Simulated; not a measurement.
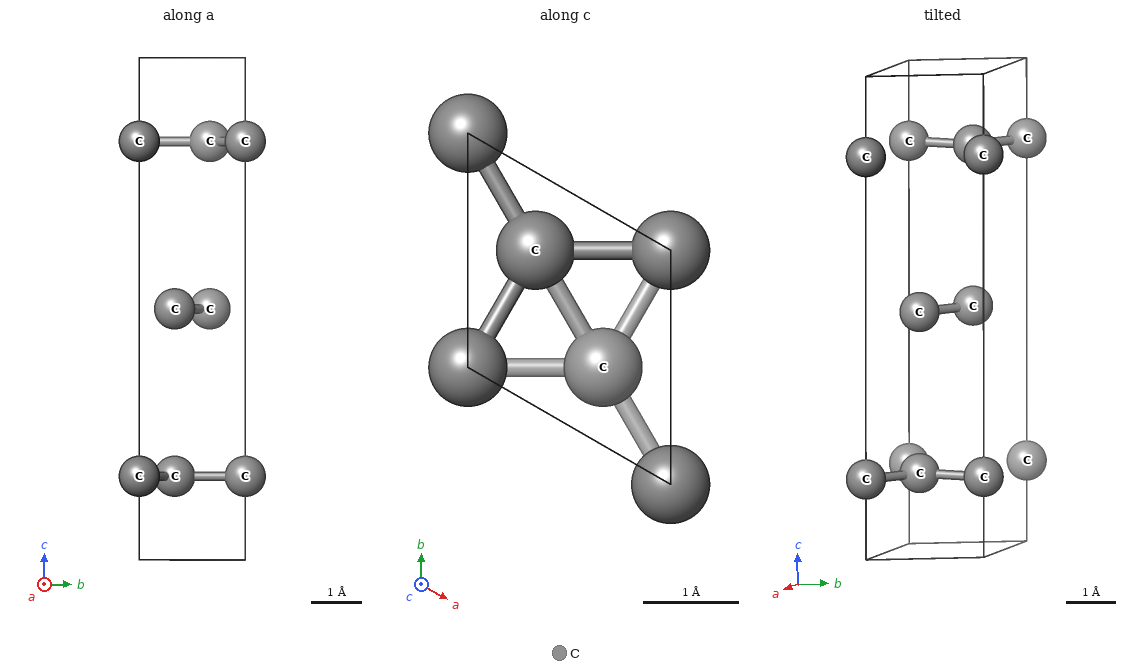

An orthographic ball-and-stick view of the structure, along the a axis, along the c axis and slightly off an axis. Atoms at the boundary of the drawn cell (a repeat of the simulation cell) (the box) are drawn once for each face, edge or corner they touch.

Unit-cell dimensions: a = 2.465 Å, b = 2.465 Å, c = 10.122 Å, α = 90.07°, β = 89.93°, γ = 120.00°.

Pairs joined by sticks: C–C up to 1.76 Å (cut-off distances).

How many atoms does the cell contain?

Answer. 6 (carbon), counting shared atoms by their share.

What does the coordination shell of C look like?

Answer. Each C has three C in a trigonal planar arrangement at about 1.4 Å.

Describe the connectivity.

Answer. The bonds build C layers parallel to (001).

Provenance: a structure listed in the Materials Project. The picture shows the end point of a geometry optimisation with DFT PBE+D3(BJ), scalar-relativistic, plane waves, PAW.

Timing: a run of the PBE+D3(BJ) cell relaxation behind this (2 atoms in its input) needed 37 s of wall time on one thread of Arm Neoverse V2. The host was shared with other jobs. The program was a development build.
